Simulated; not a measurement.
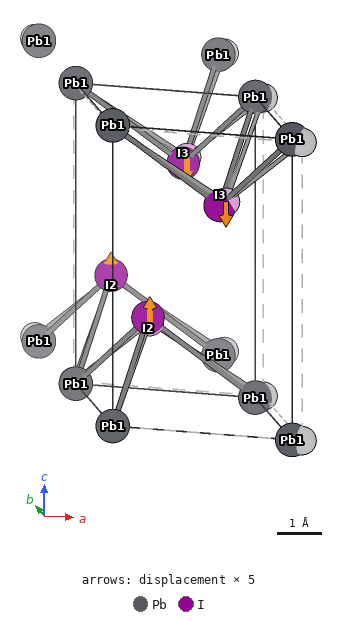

A symmetric starting cell of PbI2, drawn pale, and a changed version of it, drawn solid. The orange arrows show how the atoms are displaced (without the part that the change of the cell carries along), magnified 5 times. Besides, the cell is strained by +0.8 % along c and −5.2 % across it (volume −9.4 %). The picture is a ball-and-stick view of the cell of the calculation, repeated 1 × 2 × 1 with one cell outlined, seen slightly off an axis.

Theory: DFT PBE, scalar-relativistic, plane waves, PAW. Set-up: plane-wave cutoff 420 eV; k-point mesh 9 × 9 × 4; occupations gaussian; smearing width 0.02 eV; no spin polarisation.

Q: How are the atoms displaced, and what does the calculation give?

A: The I atoms are displaced by 0.12 Å relative to the cell: I3 0.12 Å along −c. No relaxation follows. The starting cell wasn't computed here and needn't be at equilibrium, so the pressure needn't be due to the change alone. The pressure is 3.5 GPa (not all of it need come from the change, since the unchanged cell can be under pressure at this level too). The principal stresses (compression positive) are 2.8 GPa along c and 3.9 GPa across it. The largest forces, 0.033 eV/Å, act on I2 and I3. Some distances before and after: I–Pb 3.215 → 3.188 Å. The space group stays P-3m1 (No. 164).

Timing: the PBE single point behind this (3 atoms in its input) took 5.1 s of wall time on one thread (processor not recorded). The command was `dft run input.yaml --threads 1 --pin off --max-ram 1331MiB --backend cpu --events-out ev --progress --plain --runs-dir out`. The program was a development build.
